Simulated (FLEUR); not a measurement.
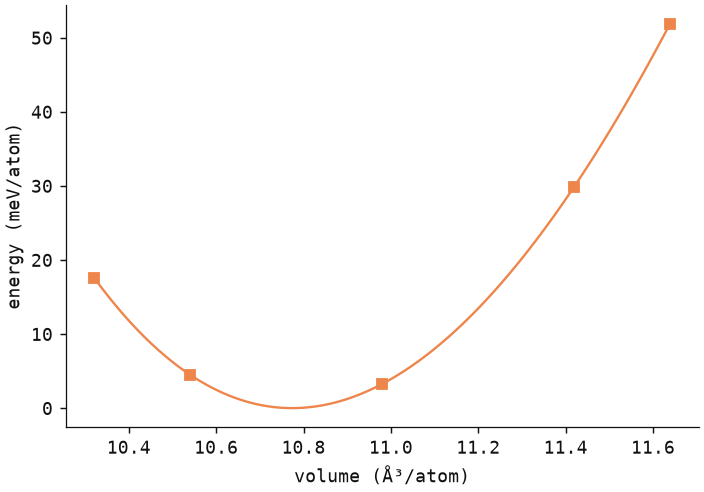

The picture above shows the energy against volume.

Method: all-electron LAPW DFT, no spin polarisation; energies at scaled volumes of the given cell, shape and fractions fixed, counted from the fit's minimum, third-order Birch-Murnaghan fit (FLEUR MaX-R8.1 (later development tree)). Level: r2SCAN.

For which of these solids was it computed?
A. ZrTiN₂, R-3m (No. 166)
B. TiAl₃, I4/mmm (No. 139)
C. C, P6_3/mmc (No. 194)

A, ZrTiN₂: energy from 3.26 meV/atom to 51.86 meV/atom, V0 10.77 Å³/atom, B0 274 GPa. The others give: TiAl₃, energy from 0.01 meV/atom to 23.42 meV/atom, V0 15.66 Å³/atom, B0 115 GPa; C, energy from 0.04 meV/atom to 29.16 meV/atom, V0 5.658 Å³/atom, B0 451 GPa.

For C, limits of the calculation: the atomic fractions, and in a volume scan the shape, are frozen while scaling, which makes layered, chain and framework solids too stiff.

For TiAl₃, limits of the calculation: the atomic fractions, and in a volume scan the shape, are frozen while scaling, which makes layered, chain and framework solids too stiff.

For ZrTiN₂, limits of the calculation: the atomic fractions, and in a volume scan the shape, are frozen while scaling, which makes layered, chain and framework solids too stiff.
